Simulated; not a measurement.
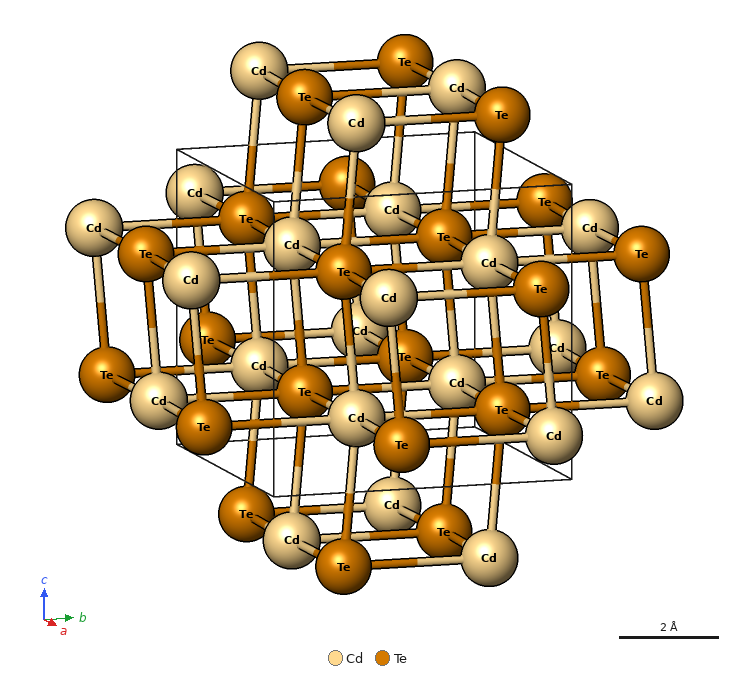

The crystal in a ball-and-stick representation, seen slightly off an axis. The lines enclose the conventional unit cell; boundary atoms appear with their images. Atoms outside the box are added where they are bonded to one inside.

- The stoichiometry is CdTe.
- The structure has Cmcm (No. 63) symmetry and a base-centred orthorhombic lattice.
- One cell contains 4 Cd, 4 Te, 8 atoms in all.
- Around each Cd lie six Te in a distorted octahedral arrangement at about 3.1 to 3.3 Å. The coordination shell of Te holds six Cd in a distorted octahedral arrangement at about 3.1 to 3.3 Å.
- The bonds build a three-dimensional framework.

The cell started as a structure listed in the Materials Project. The cell was then strained or its atoms displaced on purpose. The program was used for an electronic-structure calculation on it.

At this level of theory the cell isn't at rest (stretched, at -5 GPa), so its distances can differ from those at equilibrium, the more so the softer the solid.

The run behind this (4 atoms in its input) needed 12 s (wall time) on one thread of Intel Xeon 6975P-C (Granite Rapids), with a peak memory of 0.66 GiB. The host was shared, and the program was a development build.
